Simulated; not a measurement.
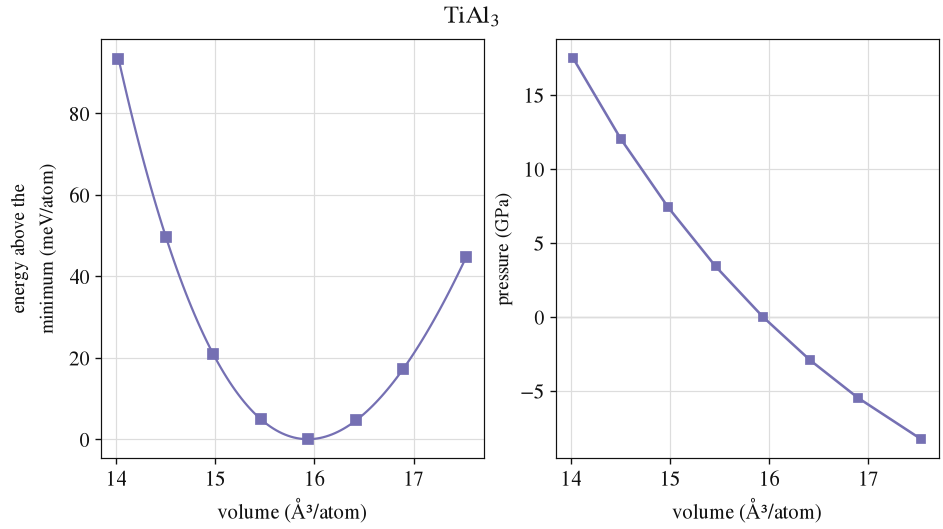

Caption: Energy above the minimum and pressure against volume for TiAl₃, space group I4/mmm (No. 139).

A third-order Birch–Murnaghan fit gives V0 = 15.93 Å³/atom, B0 = 106 GPa and B′ = 4.1. The energy above the minimum is 93.4 meV/atom at volume 14.025 Å³/atom and 44.8 meV/atom at 17.532 Å³/atom; the lowest computed point is at volume 15.938 Å³/atom (0.0 meV/atom). The pressure falls from 17.47 GPa at volume 14.025 Å³/atom to −8.27 GPa at 17.532 Å³/atom, and changes sign near 15.94 Å³/atom. The solid is metallic at every point.

Calculation: third-order Birch-Murnaghan fit to density functional energies at scaled volumes of the given relaxed cell, shape and atoms relaxed at each volume (as far as symmetry leaves them free); energies count from the fitted minimum; plane waves with PAW datasets, Γ-centred k mesh. Level: PBE, no spin polarisation.

- wave cutoff: 420 eV
- k mesh: 16×16×16
- occupations: Gaussian
- smearing width: 0.1 eV

Cell as given: a = 5.097 Å, b = 5.097 Å, c = 5.097 Å, α = 135.68°, β = 135.68°, γ = 64.48°; 4 atoms.

One of the inputs:
```
crystal:
  lattice:
    - [-1.9111067713, 1.9111067713, 4.2806687947]
    - [1.9111067713, -1.9111067713, 4.2806687947]
    - [1.9111067713, 1.9111067713, -4.2806687947]
  atoms:
    - { symbol: Ti, position: [0.0, 0.0, 0.0] }
    - { symbol: Al, position: [0.5, 0.5, 0.0] }
    - { symbol: Al, position: [0.75, 0.25, 0.5] }
    - { symbol: Al, position: [0.25, 0.75, 0.5] }
basis:
  ecutwfc: 420
kpoints:
  mp_grid: { grid: [16, 16, 16] }
hamiltonian:
  xc: pbe
scf:
  occupations: { method: gaussian, width: 0.1 }
output:
  forces: true
  stress: true
  eigenvalues: true
  write_density: true
  write_potential: true
  elf: true
  volumetric_format: npy
relax:
  adjacent_minimum: "off"
  f_tol: 0.005
  max_steps: 80
  cell: { stress_tol: 0.05 }
```

Run as:
```bash
dft run input.yaml --threads 1 --pin off --max-ram 2560MiB --backend cpu --events-out ev --progress --plain --runs-dir out
```

Wall times with 4 atoms in the input, where recorded: PBE fixed-volume relaxation (7 runs), 38 to 82 s each; PBE cell relaxation, 82 s. They ran on one thread of Arm Neoverse V2. Each time covers all that its run computed. The hosts were shared with other jobs. The program was a development build.
